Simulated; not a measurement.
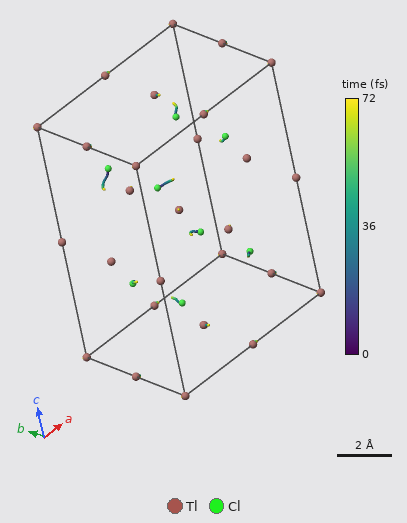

First-principles dynamics of a 16-atom cell of TlCl (set up in Fm-3m), 72 fs long. Dots mark each atom's position at evenly spaced times, coloured by time; spheres stand at the starting positions. Seen slightly off an axis in the reduced simulation cell.

Method: DFT PBEsol, scalar-relativistic, plane waves, PAW. Set-up: plane-wave cutoff 420 eV; k-point mesh 2 × 2 × 2; Fermi-Dirac smearing 0.103 eV; volume 1.04 times that of the reference cell; Langevin thermostat (NVT); set temperature 1200 K; time step 3 fs; friction 0.02 per fs.

> What do the traces tell about the motion?

Root-mean-square distances from the starting positions over the second half, with the common drift of all atoms taken out: Cl 0.47 Å, Tl 0.13 Å. The run lasts only 72 fs, too short to tell vibration from diffusion. The mean temperature in the second half is 842 K (standard deviation 130 K). The potential energy still changes at the end, so equilibrium isn't shown. The potential energy in the second half lies on average 54.9 meV per atom above the first frame. The mean pressure there is −0.1 GPa.

The PBEsol dynamics run behind this (16 atoms in its input) took 3.9 min of wall time on 4 threads of Arm Neoverse N1. The command was `dft run input.yaml --threads 4 --pin off --max-ram 5120MiB --backend cpu --events-out ev --progress --plain --runs-dir out`. The host was shared, so the time is rough. The program was a development build.
